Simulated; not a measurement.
## Cu: one change and its effect

System: Cu (1 atom in the cell).
Method of run A: DFT, PBEsol, PAW with the program's default frozen-core files, scalar-relativistic, no spin polarisation.

The structure derives from an entry of the Crystallography Open Database. Text and figures count atoms from 1; the logs count them from 0 in places.

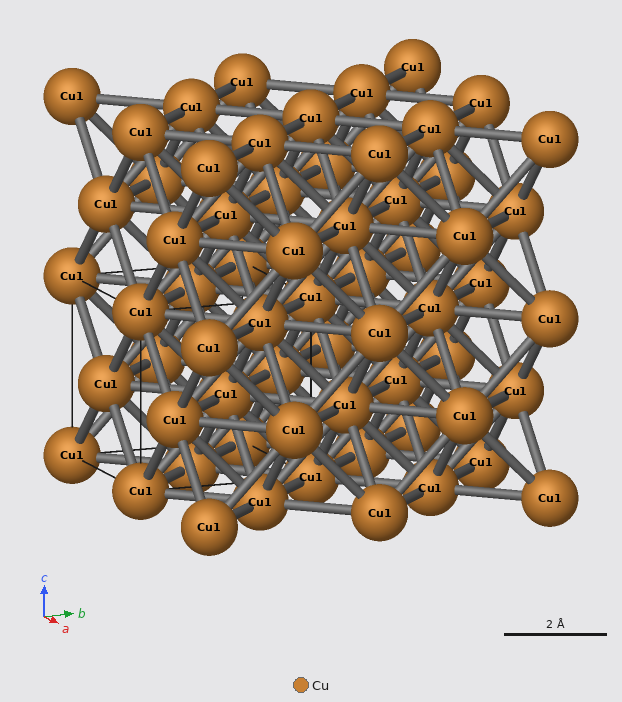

The structure as given in the input (ball-and-stick view of the cell 4 times as large as that of the calculation, set on its symmetry axes, repeated 2 × 2 × 2, seen slightly off an axis; atoms are numbered from 1 in the order of the input). Near neighbours in the crystal (not all of them lie inside the picture): Cu has 12 Cu at 2.56 Å.

## The input, run A
```yaml
crystal:
  lattice:
    - [0.0, 1.8075, 1.8075]
    - [1.8075, 0.0, 1.8075]
    - [1.8075, 1.8075, 0.0]
  atoms:
    - { symbol: Cu, position: [0.0, 0.0, 0.0] }
kpoints:
  mp_grid: { grid: [19, 19, 19] }
  band_path:
    path:
      - [0.0, 0.0, 0.0]
      - [0.5, 0.0, 0.5]
      - [0.625, 0.25, 0.625]
      - [0.375, 0.375, 0.75]
      - [0.0, 0.0, 0.0]
      - [0.5, 0.5, 0.5]
      - [0.5, 0.25, 0.75]
      - [0.5, 0.0, 0.5]
    npoints: 5
scf:
  occupations: { method: fermi_dirac, width: 0.08 }
hamiltonian:
  xc: pbesol
  pseudopotentials: { kind: paw }
output:
  forces: true
  stress: true
  eigenvalues: true
  efg: { contact_densities: true }
  write_density: true
  write_potential: true
  elf: true
  volumetric_format: npy
```

Launched with:
```bash
dft run input.yaml --threads 1 --pin off --max-ram 2048MiB --backend cpu --events-out ev --progress --plain --runs-dir out
```

Hardware: 1 thread of an x86-64 CPU, shared host.

## Output, shortened to warnings, some set-up lines, iterations and results (run A)
```
Basis set: ecut = 420 eV, 259 PW (Γ), exchange–correlation on 36×36×36 points (8 copies of the dense FFT grid, shifted against one another)
Symmetry: 48 space group operations
k-points: 220 of 6859
Initial density: superposition of atomic densities (neutral atoms: chi_scale 0, normalization atom), corrected by the library's trained network
[...]
SCF iter   1: F=—  HF=-6588.771219 eV  |F-HF|=—  |Δ(HF+E_count)|=         —  Δρ=2.14e-2  dr2=2.84e-2  ethr=1.77e-3  ⟨swp⟩=5.5  Hψ=15415  notcnv=0
SCF iter   2: F=—  HF=-6588.764689 eV  |F-HF|=—  |Δ(HF+E_count)|=   6.53e-3  Δρ=8.87e-4  dr2=3.04e-5  ethr=1.49e-4  ⟨swp⟩=2.8  Hψ=6599  notcnv=0  defer=36
SCF iter   3: F=—  HF=-6588.764678 eV  |F-HF|=—  |Δ(HF+E_count)|=   1.12e-5  Δρ=9.80e-4  dr2=4.88e-5  ethr=1.60e-7  ⟨swp⟩=2.0  Hψ=5211  notcnv=0  defer=36
SCF iter   4: F=—  HF=-6588.764703 eV  |F-HF|=—  |Δ(HF+E_count)|=   2.47e-5  Δρ=8.53e-5  dr2=3.71e-7  ethr=1.60e-7  ⟨swp⟩=1.0  Hψ=3048  notcnv=0  defer=36
SCF iter   5: F=-6588.764703 eV  HF=-6588.764703 eV  |F-HF|=1.30e-10  |Δ(HF+E_count)|=   1.37e-7  Δρ=3.61e-6  dr2=8.19e-10  ethr=1.95e-9  ⟨swp⟩=1.6  Hψ=3782  notcnv=0  …
SCF iter   6: F=-6588.764703 eV  HF=-6588.764703 eV  |F-HF|=9.09e-13  |Δ(HF+E_count)|=  7.86e-10  Δρ=3.04e-7  dr2=4.61e-12  ethr=4.31e-12  ⟨swp⟩=4.8  Hψ=15804  notcnv=0
SCF 1 converged in 6 iterations: F = -6588.764703 eV  dr2 = 4.61e-12
NSCF: frozen V_eff on 36 k-points
SCF converged after 6 iterations
Free energy (F): -6588.764703 eV
Harris-Foulkes:  -6588.764703 eV  (|F-HF|=9.09e-13)
Internal energy: -6588.757437 eV  (E = F + TS)
E sigma→0 (E₀):  -6588.761070 eV
Entropy (-TS):   -0.007266 eV (-7.266 meV/atom)
Fermi energy:    16.619136 eV
--- Per-component energies (eV) ---
  E_band       = -361.310441
  E_kinetic    = 300.030591
  E_local      = -4049.353066  (includes V_loc(G=0)·N_el)
  E_nonlocal   = 391.472294
  E_hartree    = 1780.606532
  E_xc         = -88.985803
  E_vxc        = -115.335328  (∫ρ·V_xc dr)
  E_paw        = -1626.280760  (= ΣΔE_a)
  E_vpaw       = -449.338427  (= ΣTr[D̂ρ^β])
  E_aug_tail   = 0.000269  (compensation charges beyond the density's cutoff)
  E_ewald      = -3296.453696
  E_core_change = 0.206202  (= ΣΔE_core)
  E_smearing   = -0.007266  (= −TS)
  E_closure    = -0.000000  (closes the sum)
  Σ components = -6588.764703   (vs F -6588.764703, Δ=0.00e0)
--- Forces (eV/Å), atoms counted from 1 ---
  atom   1  Cu    -0.00000000     0.00000000     0.00000000
  max |Σ_I F_I| component: 5.34e-32 eV/Å
--- Stress (GPa, compression-positive) ---
       -6.537787       0.000000       0.000000
        0.000000      -6.537787       0.000000
       -0.000000       0.000000      -6.537787
  P = ⅓ Tr σ = -6.5378 GPa (-65.378 kbar)
--- PAW observables at the nuclei: V_zz in 10²¹ V/m², potentials from the cell's mean, atoms counted from 1 ---
  atom   1  Cu V_zz =    +0.000000   η = 0.0000   by run symmetry: forbidden
            electrostatic potential = -3761.392385 V   contact ρ = 147256.249327 e/Å³
```

The input of run B differs as follows (lines with − go, lines with + come):
```diff
-  xc: pbesol
+  xc: lda
```

How does run B compare with run A?

The total energies belong to different methods, so their difference says nothing on which is more stable or more accurate. The pressure goes from −6.54 to −12.59 GPa. The functional changes from PBEsol to LDA. Along LDA, PBEsol, PBE and RPBE the binding weakens and the preferred volume grows, so the same cell is under more pressure with the later ones. The number of SCF iterations is the same.

## Output, shortened to warnings, some set-up lines, iterations and results (run B)
```
Basis set: ecut = 420 eV, 259 PW (Γ)
Symmetry: 48 space group operations
k-points: 220 of 6859
Initial density: superposition of atomic densities (neutral atoms: chi_scale 0, normalization atom), corrected by the library's trained network
[...]
SCF iter   1: F=—  HF=-6555.691815 eV  |F-HF|=—  |Δ(HF+E_count)|=         —  Δρ=2.40e-2  dr2=3.08e-2  ethr=1.77e-3  ⟨swp⟩=5.5  Hψ=15458  notcnv=0
SCF iter   2: F=—  HF=-6555.684065 eV  |F-HF|=—  |Δ(HF+E_count)|=   7.75e-3  Δρ=1.72e-3  dr2=2.79e-4  ethr=1.62e-4  ⟨swp⟩=2.7  Hψ=6711  notcnv=0  defer=36
SCF iter   3: F=—  HF=-6555.684021 eV  |F-HF|=—  |Δ(HF+E_count)|=   4.48e-5  Δρ=1.40e-3  dr2=6.21e-5  ethr=1.47e-6  ⟨swp⟩=2.0  Hψ=4881  notcnv=0  defer=36
SCF iter   4: F=—  HF=-6555.684056 eV  |F-HF|=—  |Δ(HF+E_count)|=   3.53e-5  Δρ=2.26e-5  dr2=3.40e-8  ethr=3.27e-7  ⟨swp⟩=1.0  Hψ=3065  notcnv=0  defer=36
SCF iter   5: F=-6555.684056 eV  HF=-6555.684056 eV  |F-HF|=1.85e-10  |Δ(HF+E_count)|=   1.12e-7  Δρ=5.00e-6  dr2=9.92e-10  ethr=1.79e-10  ⟨swp⟩=2.1  Hψ=5165  notcnv=0  …
SCF iter   6: F=-6555.684056 eV  HF=-6555.684056 eV  |F-HF|=2.82e-11  |Δ(HF+E_count)|=  3.46e-11  Δρ=8.17e-7  dr2=3.76e-11  ethr=5.22e-12  ⟨swp⟩=4.8  Hψ=15084  notcnv=0
SCF 1 converged in 6 iterations: F = -6555.684056 eV  dr2 = 3.76e-11
NSCF: frozen V_eff on 36 k-points
SCF converged after 6 iterations
Free energy (F): -6555.684056 eV
Harris-Foulkes:  -6555.684056 eV  (|F-HF|=2.82e-11)
Internal energy: -6555.676752 eV  (E = F + TS)
E sigma→0 (E₀):  -6555.680404 eV
Entropy (-TS):   -0.007304 eV (-7.304 meV/atom)
Fermi energy:    16.367717 eV
--- Per-component energies (eV) ---
  E_band       = -364.081013
  E_kinetic    = 300.432349
  E_local      = -4052.613092  (includes V_loc(G=0)·N_el)
  E_nonlocal   = 393.977530
  E_hartree    = 1780.757271
  E_xc         = -89.108129
  E_vxc        = -115.566810  (∫ρ·V_xc dr)
  E_paw        = -1593.118866  (= ΣΔE_a)
  E_vpaw       = -451.825269  (= ΣTr[D̂ρ^β])
  E_aug_tail   = 0.000220  (compensation charges beyond the density's cutoff)
  E_ewald      = -3296.453696
  E_core_change = 0.449660  (= ΣΔE_core)
  E_smearing   = -0.007304  (= −TS)
  E_closure    = 0.000000  (closes the sum)
  Σ components = -6555.684056   (vs F -6555.684056, Δ=0.00e0)
--- Forces (eV/Å), atoms counted from 1 ---
  atom   1  Cu    -0.00000000    -0.00000000     0.00000000
  max |Σ_I F_I| component: 2.16e-32 eV/Å
--- Stress (GPa, compression-positive) ---
      -12.592466       0.000000      -0.000000
        0.000000     -12.592466      -0.000000
       -0.000000       0.000000     -12.592466
  P = ⅓ Tr σ = -12.5925 GPa (-125.925 kbar)
--- PAW observables at the nuclei: V_zz in 10²¹ V/m², potentials from the cell's mean, atoms counted from 1 ---
  atom   1  Cu V_zz =    +0.000000   η = 0.0000   by run symmetry: forbidden
            electrostatic potential = -3761.234892 V   contact ρ = 146780.252126 e/Å³
```

## The two runs side by side

| quantity | run A | run B |
| --- | --- | --- |
| outcome | converged | converged |
| free energy per atom (eV) | −6588.7647 | −6555.6841 |
| energy per atom, smearing taken to zero (eV) | −6588.7611 | −6555.6804 |
| pressure (GPa) | −6.54 | −12.59 |
| largest force (eV/Å) | 0.000 | 0.000 |
| SCF iterations | 6 | 6 |
| irreducible k-points | 220 | 220 |
| plane waves at Γ | 259 | 259 |
| wall time (shared host) | 4.4 s | 4.2 s |

For run A: The cell is under a tension of 6.5 GPa at this level, so it is not at its volume of zero pressure. For run B: The cell is under a tension of 12.6 GPa at this level, so it is not at its volume of zero pressure.
